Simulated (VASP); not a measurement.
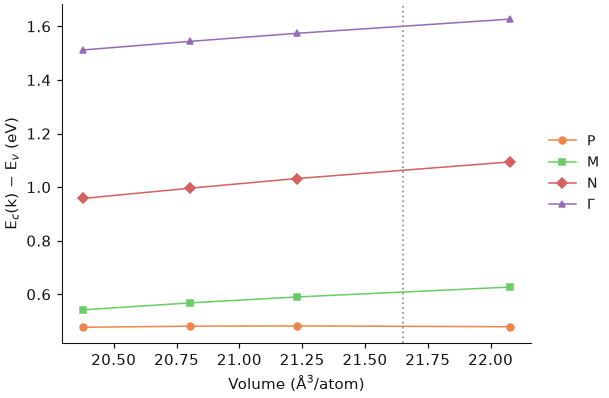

Lowest conduction level at each named k point, counted from the valence-band top at M. In reduced coordinates of the cell that was run, P is (0.25, 0.25, 0.25), M is (−0.5, 0.5, 0.5) and N is (0, 0.5, 0). One run is left out (dotted line).

System: Si, space group I4/mmm, 4 atoms in the primitive cell. The cell is scaled at fixed shape and fractional positions. At 21.23 Å³/atom, a = 6.649 Å, c = 3.842 Å (tetragonal axes). Computed with VASP 6.6.1: r2SCAN, VASP PAW PBE potentials, release 64 (Si), no spin polarisation, no spin-orbit coupling, 8×8×8 k mesh, 520 eV cutoff.

| volume | P (eV) | M (eV) | N (eV) | Γ (eV) |
| --- | --- | --- | --- | --- |
| 20.38 Å³/atom | 0.48 | 0.54 | 0.96 | 1.51 |
| 20.80 Å³/atom | 0.48 | 0.57 | 1.00 | 1.54 |
| 21.23 Å³/atom | 0.48 | 0.59 | 1.03 | 1.57 |
| 22.08 Å³/atom | 0.48 | 0.63 | 1.09 | 1.63 |

**What does the missing run, at 21.65 Å³/atom, give?**

Fits through the other points against the logarithm of the volume give 0.48 eV at P, 0.61 eV at M, 1.06 eV at N and 1.60 eV at Γ (straight lines). The run itself gives 0.48, 0.61, 1.06 and 1.60 eV, within 0.01 eV of the estimates.

**What are the deformation potentials dE/d ln V?**

Straight lines against ln V have slopes of 0.0 eV at P, +1.1 eV at M, +1.7 eV at N and +1.4 eV at Γ.

The smallest gap over all k points computed is 0.32, 0.39, 0.45, 0.48 and 0.48 eV in turn; it lies up to 0.16 eV under the lowest value plotted. The PAW data sets were made with another functional. LDA, GGA and most meta-GGA functionals understate gaps. This isn't the form of Si at room conditions, which is diamond.

Time and hardware: 5 timed runs behind this (r2SCAN equation of state; inputs of 4 atoms) needed 61 to 68 s of wall time each (median 67 s), on 2 MPI ranks of Intel Xeon 6975P-C (Granite Rapids). Launch command: `mpirun -np 2 vasp_std > vasp.out`. The hosts were shared with other jobs, which can slow a run.
